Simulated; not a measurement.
**Run report: CuO, single-point calculation (part 3 of 3)**

Continued. System: CuO (8 atoms in the cell). Method: DFT PBE, scalar-relativistic, plane waves, PAW, spin-polarised; cutoff 420 eV, 10×6×6 k-mesh, Gaussian smearing of 0.05 eV, collinear spins. The structure derives from an entry of the Crystallography Open Database.

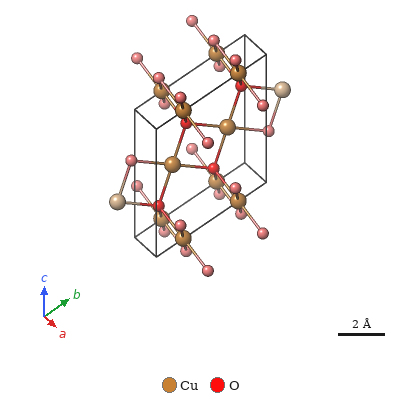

Figure 1. The structure as given in the input (ball-and-stick view of the reduced cell, seen slightly off an axis; neighbours outside the cell are drawn fainter).

Output, continued
```
--- Per-component energies (eV) ---
  E_band       = -1868.580661
  E_kinetic    = 1882.057286
  E_local      = -20391.075570  (includes V_loc(G=0)·N_el)
  E_nonlocal   = 1752.025221
  E_hartree    = 8825.621993
  E_xc         = -646.506286
  E_vxc        = -829.730967  (∫ρ·V_xc dr)
  E_paw        = -7274.863611  (= ΣΔE_a)
  E_vpaw       = -1933.115462  (= ΣTr[D̂ρ^β])
  E_aug_tail   = 0.011056  (compensation charges beyond the density's cutoff)
  E_ewald      = -12912.399039
  E_smearing   = -0.005196  (= −TS)
  E_closure    = -0.000000  (closes the sum)
  Σ components = -28765.134147   (vs F -28765.134147, Δ=0.00e0)
--- Forces (eV/Å), atoms counted from 1 ---
  atom   1  Cu     0.00000000     0.00000000     0.00000000
  atom   2  Cu     0.00000000     0.00000000     0.00000000
  atom   3  O     -0.00052584    -0.00133855     0.00339132
  atom   4  O      0.00056383     0.00138561    -0.00326925
  atom   5  Cu     0.00000000     0.00000000     0.00000000
  atom   6  Cu     0.00000000     0.00000000     0.00000000
  atom   7  O     -0.00056383    -0.00138561     0.00326925
  atom   8  O      0.00052584     0.00133855    -0.00339132
  max |Σ_I F_I| component: 0.00e0 eV/Å
--- Stress (GPa, compression-positive) ---
        0.003703       0.049208      -0.004012
        0.049208       0.012588      -0.010522
       -0.004012      -0.010523      -0.026000
  P = ⅓ Tr σ = -0.0032 GPa (-0.032 kbar)
--- Band table (eV; the first three rows and the last of 368) ---
  k-point 0 ↑: bands = ["-102.0061", "-102.0057", "-102.0011", "-102.0005", "-59.5056", "-59.4999", "-59.4993", "-59.4945", "-59.4653", "-59.4636", "-59.4569", "-59.4565", "-59.1720", "-59.1629", "-59.1602", "-59.1595", "-9.0797", "-8.2411", "-7.9282", "-7.7767", "2.6289", "3.9485", "4.2976", "4.8284", "5.2781", "5.2883", "5.2945", "6.2359", "6.9964", "7.2273", "7.2276", "7.4451", "7.5498", "7.7403", "7.7935", "7.9954", "8.0465", "8.1370", "8.2334", "8.3228", "8.3259", "8.3348", "8.3422", "8.3740", "8.4326", "8.6819", "8.8016", "8.8926", "10.5120", "11.3527", "11.3579", "11.3589", "12.0378", "14.9632", "16.4867", "16.7206", "17.9006", "18.8909", "19.2453", "22.9367", "23.7969", "25.0173", "25.0199"]
  k-point 1 ↑: bands = ["-102.0061", "-102.0057", "-102.0010", "-102.0006", "-59.5049", "-59.4998", "-59.4993", "-59.4952", "-59.4652", "-59.4637", "-59.4569", "-59.4566", "-59.1714", "-59.1635", "-59.1601", "-59.1595", "-9.0258", "-8.2947", "-7.9292", "-7.7928", "2.7588", "4.0690", "4.1756", "5.0007", "5.2590", "5.2959", "5.3098", "6.1434", "6.5597", "7.1437", "7.2119", "7.5286", "7.5449", "7.5846", "7.6530", "8.0123", "8.0840", "8.1935", "8.2610", "8.3196", "8.3712", "8.3865", "8.4664", "8.4969", "8.5101", "8.7211", "8.8097", "8.9270", "10.3290", "11.1984", "11.3132", "11.3139", "12.3741", "15.0250", "16.2410", "16.6266", "18.1295", "18.9319", "19.7612", "22.7274", "23.3326", "24.6795", "24.8836"]
  k-point 2 ↑: bands = ["-102.0060", "-102.0058", "-102.0010", "-102.0007", "-59.5029", "-59.4997", "-59.4994", "-59.4973", "-59.4648", "-59.4639", "-59.4570", "-59.4568", "-59.1697", "-59.1652", "-59.1600", "-59.1597", "-8.8761", "-8.4501", "-7.9165", "-7.8335", "3.1099", "3.9428", "4.4256", "5.1331", "5.1614", "5.3360", "5.3483", "5.8158", "6.2210", "7.0234", "7.0738", "7.2129", "7.3965", "7.5093", "7.8146", "8.0144", "8.1351", "8.2715", "8.3088", "8.3299", "8.3620", "8.4893", "8.5720", "8.6707", "8.7284", "8.7526", "8.8290", "9.0166", "10.1128", "10.7942", "11.2192", "11.2242", "13.1994", "14.9515", "15.7887", "16.3156", "18.7999", "19.6851", "20.1735", "22.2140", "22.4424", "23.7808", "24.8129"]
  k-point 183 ↓: bands = ["-102.0056", "-102.0051", "-102.0006", "-102.0001", "-59.5110", "-59.5106", "-59.5046", "-59.4939", "-59.4631", "-59.4625", "-59.4571", "-59.4559", "-59.1714", "-59.1692", "-59.1683", "-59.1623", "-8.2408", "-7.9848", "-7.9285", "-7.5018", "3.9483", "4.0926", "4.1046", "4.2975", "4.8288", "4.9696", "5.2801", "5.5499", "6.2360", "6.3264", "6.3390", "7.4839", "7.5473", "7.7933", "7.9990", "8.0481", "8.0752", "8.0807", "8.1353", "8.3243", "8.3315", "8.3570", "8.3621", "8.3716", "8.6827", "8.8941", "9.0981", "9.4978", "9.5001", "10.5095", "11.3599", "11.7939", "12.7942", "14.9643", "16.4858", "17.8168", "18.8893", "19.2475", "20.3867", "20.4286", "21.4884", "22.3772", "22.4196"]
--- Löwdin populations: 8 sites ---
  site symbol       q [e]    m [muB]
     0     Cu     18.0141    -0.0000
     1     Cu     18.0146     0.0000
     2      O      6.8758    -0.0000
     3      O      6.8758     0.0000
     4     Cu     18.0141     0.0000
     5     Cu     18.0146     0.0000
     6      O      6.8758     0.0000
     7      O      6.8758    -0.0000
  spilling = 0.004394 (of n_electrons = 100.000000)
```

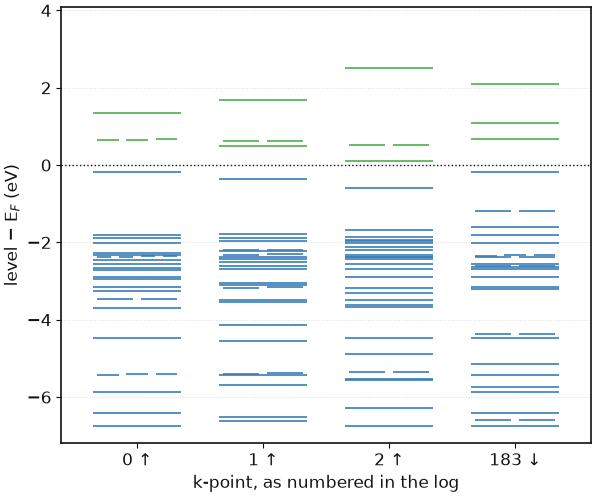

Figure 2. Kohn–Sham levels near the Fermi level (dotted) at the few k-points that the log prints; levels within 0.02 eV of each other stand side by side. The system is metallic on the full mesh.

The run was set up as follows.

The input
```yaml
crystal:
  lattice:
    - [2.0811537784, -2.0820804211, 0.1647375781]
    - [-1.6727914854, -2.0820804211, -5.3003342005]
    - [2.0811537784, 6.2462412633, 0.1647375781]
  atoms:
    - { symbol: Cu, position: [0.24045, -0.00185, 0.2462], spin: 1.0 }
    - { symbol: Cu, position: [0.24045, -0.50185, -0.2538], spin: 1.0 }
    - { symbol: O, position: [0.6154830823, -0.25185, 0.1211669177] }
    - { symbol: O, position: [0.3654169176, -0.75185, -0.1287669177] }
    - { symbol: Cu, position: [0.74045, -0.00185, 0.7462], spin: -1.0 }
    - { symbol: Cu, position: [0.74045, -0.50185, 0.2462], spin: -1.0 }
    - { symbol: O, position: [1.1154830823, -0.25185, 0.6211669177] }
    - { symbol: O, position: [0.8654169176, -0.75185, 0.3712330823] }
basis:
  ecutwfc: 420
  ecutrho_ratio: 4
kpoints:
  mp_grid: { grid: [10, 6, 6] }
hamiltonian:
  xc: pbe
scf:
  occupations: { method: gaussian, width: 0.05 }
  lower_state_search: "off"
output:
  forces: true
  stress: true
  eigenvalues: true
  populations: true
magnetization:
  spin_polarized: true
```

Launch command:
```bash
dft run input.yaml --threads 4 --pin off --max-ram 10240MiB --backend cpu --events-out ev --progress --plain --runs-dir out
```

Summary

```tsv
quantity	value
outcome	converged
space group (tolerance 0.01 Å)	Cccm (66)
electrons treated	100
free energy	−28765.1341 eV
Fermi energy	10.697 eV
gap on the k-point mesh	none (metallic)
net moment of the cell	0.00 μB
integrated absolute moment	0.00 μB
pressure	0.00 GPa
largest force (length of the vector)	0.004 eV/Å
hardware	4 threads of Arm Neoverse V2, 24 GiB of memory available, shared host
wall time	93 s (CPU time 6.1 min)
peak memory	1.4 GiB
```

Remarks

The program warns: starting moments were lost or changed.
